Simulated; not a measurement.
Si53AgH (cell charge −1, with a compensating background) (cell with a defect), 55 atoms, a = 11.60 Å, b = 11.60 Å, c = 11.60 Å, α = 60.00°, β = 60.00°, γ = 60.00°.

Spin-polarised.

Level of theory: DFT PBE, scalar-relativistic, plane waves, PAW.

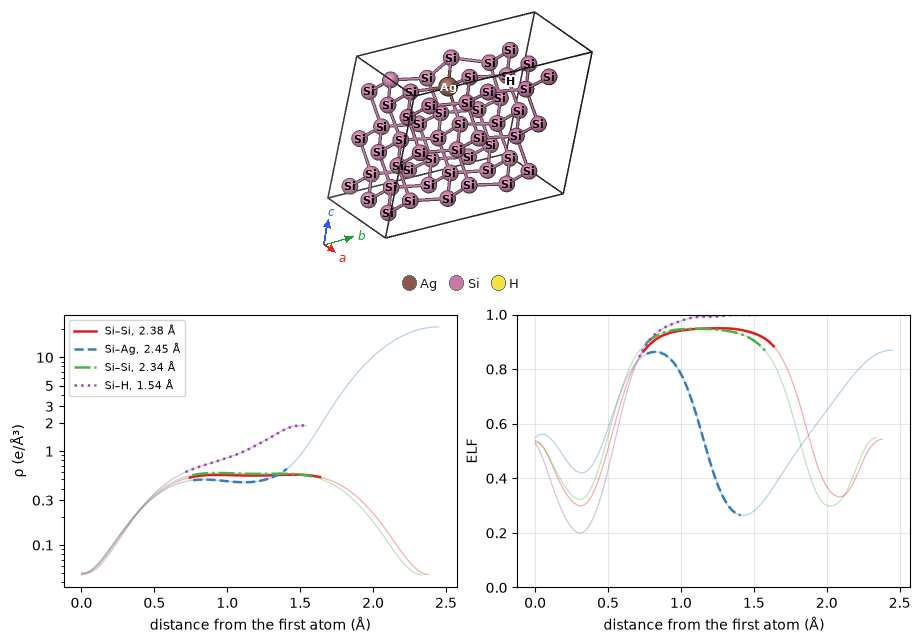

Si53AgH (cell charge −1, with a compensating background) (cell with a defect). Valence pseudo-density and ELF along straight lines between neighbouring atoms. Thin, pale parts lie inside the atomic spheres. The structure is drawn too.

Core electrons are frozen (PAW), and the valence fields are smoothed inside the atomic spheres.

Question: Compare the contacts.

Answer: Si–Si (2.38 Å): the density is about 0.55 e/Å³ at the midpoint; the ELF peaks at about 0.95 between the atoms.
Si–Ag (2.45 Å): the density is about 0.48 e/Å³ at the midpoint; the ELF peaks at about 0.85 in the valence shell of Si, 0.8 Å from its nucleus, and is about 0.40 at the midpoint.
Si–Si (2.34 Å): the density is about 0.57 e/Å³ at the midpoint; the ELF peaks at about 0.95 between the atoms.
Si–H (1.54 Å): ρ at the midpoint is about 0.65 e/Å³; the ELF climbs to about 1 towards the hydrogen, as it does in any bond to H.

The PBE relaxation behind this (55 atoms in its input) needed 3.5 min (wall time) on 8 threads of Arm Neoverse V1, with a peak memory of 8.4 GiB. The command was `dft run input.yaml --threads 8 --pin off --max-ram 22528MiB --backend cpu --events-out ev --progress --plain --runs-dir out`. The host was shared, and the program was a development build.
